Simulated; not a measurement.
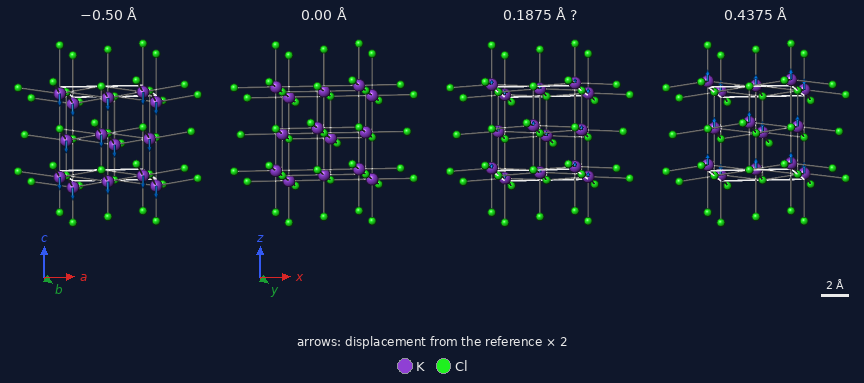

Energy scan for crystalline KCl (Fm-3m), in which the whole K sublattice is shifted rigidly, along Cartesian [0 0 1], all else fixed. A ball-and-stick model of the conventional cell (4 times the calculation's cell), seen along the b axis, with a slight tilt. Blue arrows: displacements from the reference. Lengths and directions refer to the drawn axes.

These are results of an electronic-structure code, DFT PBE, scalar-relativistic, plane waves, PAW, not measurements. Set-up: plane-wave cutoff 420 eV; k-point mesh 6 × 6 × 6; occupations gaussian; smearing width 0.05 eV; no spin polarisation. Energies (free energies at the smearing named) are counted from the cell as listed in its source, which wasn't relaxed.

```tsv
displacement (Å)	ΔE (meV/cell)
−0.5000	231.1
−0.2500	43.9
0.0000	0.0
0.0625	2.5
0.1250	10.2
0.1875	?
0.3125	72.4
0.3750	111.3
0.4375	163.1
```

### One row is withheld. What is its energy?

A straight line between the two neighbours gives 30.9 meV/cell. A cubic through the four nearest rows (0.0625, 0.1250, 0.3125, 0.3750) gives, with Lagrange weights, (−0.3000)(2.5) + (1.0000)(10.2) + (0.5000)(72.4) + (−0.2000)(111.3) = 23.4 meV/cell. The calculation gives 23.6 meV/cell, so the cubic is 0.2 meV/cell too low and the straight line 7.3 meV/cell too high, as the curve bends upwards here.

The whole profile:

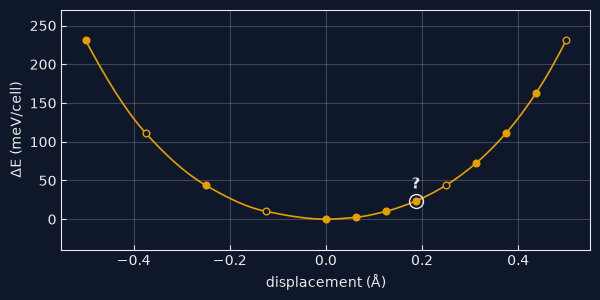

Run times: 9 of the runs behind this (PBE single point; inputs of 2 atoms) took 1.1 to 2.5 s of wall time each (median 2 s), on one thread of Arm Neoverse V2 (where recorded). Some hosts were shared, so the times are rough. The program was a development build.
